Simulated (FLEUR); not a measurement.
Consider PbO.

```
Pb O
1.0
     3.99000    0.00000    0.00000
     0.00000    3.99000    0.00000
     0.00000    0.00000    5.01000
Pb O
2 2
Direct
  0.50000 0.00000 0.76000
  0.00000 0.50000 0.24000
  0.50000 0.50000 0.00000
  0.00000 0.00000 0.00000
```

Space group P4/nmm; not relaxed (largest force 0.3 eV/Å).

Computed with Kohn-Sham DFT of a periodic cell, PBEsol, all-electron in FLEUR MaX-R8.1 (later development tree).

Question: What will maps of the electron density show?

Answer: Pb–O (2.33 Å): ρ is about 0.46 e/Å³ halfway.

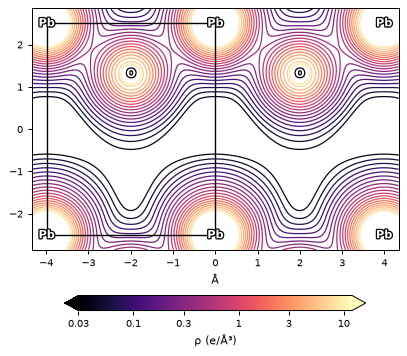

Computed electron density on the (100) plane of the conventional cell. 

The calculation treats all electrons.

Run time: a run of the PBEsol single point behind this (4 atoms in its input) took 2.8 min of wall time on 4 MPI ranks of Intel Xeon Platinum 8375C (Ice Lake). The host was shared, so the time is rough.
